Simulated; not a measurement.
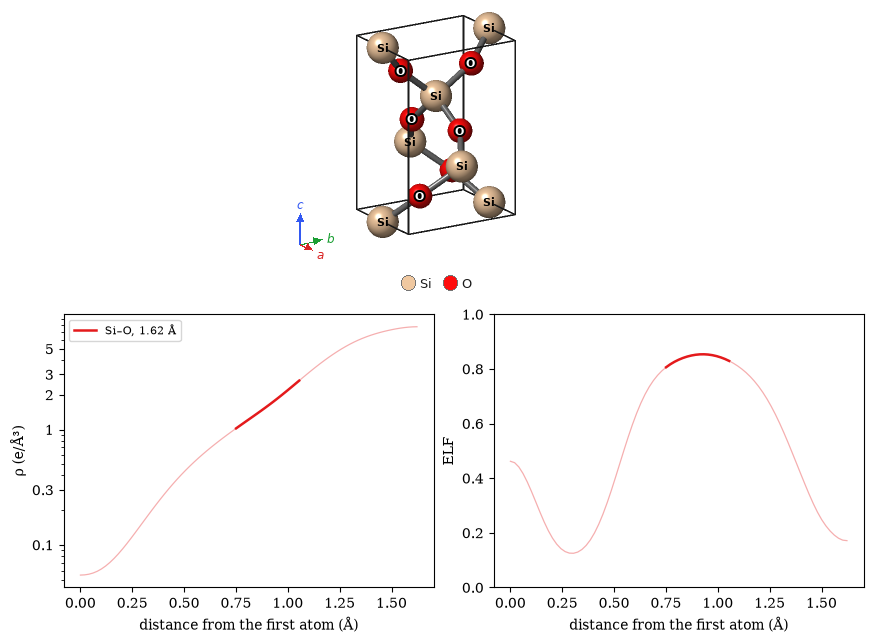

*SiO2. Valence charge density (pseudo) and ELF along straight lines between neighbouring atoms. Thin, pale parts lie inside the atomic spheres. The structure is drawn too.*

Space group P6₄22; a cell that goes back to a database of computed crystals (as listed there, or changed since), not necessarily the ambient phase; started from the database structure prototype, which need not be the ambient phase.

Level of theory: DFT, PBE, plane waves, PAW.

Core electrons are frozen (PAW), and the valence fields are smoothed inside the atomic spheres.

```yaml
crystal:
  lattice:
    - [5.10538, 0.00000, 0.00000]
    - [-2.55269, 4.42139, 0.00000]
    - [0.00000, 0.00000, 5.58505]
  atoms:
    - { symbol: Si, position: [0.00000, 0.50000, 0.33333] }
    - { symbol: Si, position: [0.50000, 0.50000, 0.66667] }
    - { symbol: Si, position: [0.50000, 0.00000, 0.00000] }
    - { symbol: O, position: [0.58396, 0.79198, 0.83333] }
    - { symbol: O, position: [0.79198, 0.58396, 0.50000] }
    - { symbol: O, position: [0.79198, 0.20802, 0.16667] }
    - { symbol: O, position: [0.41604, 0.20802, 0.83333] }
    - { symbol: O, position: [0.20802, 0.41604, 0.50000] }
    - { symbol: O, position: [0.20802, 0.79198, 0.16667] }
```

What kind of bonding do the profiles show?

Answer. Si–O (1.62 Å): the density is about 1.2 e/Å³ at the midpoint; the ELF peaks at about 0.85 between the atoms; a short, strongly polar bond.

Timing: the PBE relaxation behind this (9 atoms in its input) needed 16 s (wall time) on 4 threads of Arm Neoverse V1, with a peak memory of 0.43 GiB. Command: `dft run input.yaml --threads 4 --pin off --max-ram 6451MiB --backend cpu --events-out ev --progress --plain --runs-dir out`. The host was shared with other jobs. The program was a development build.
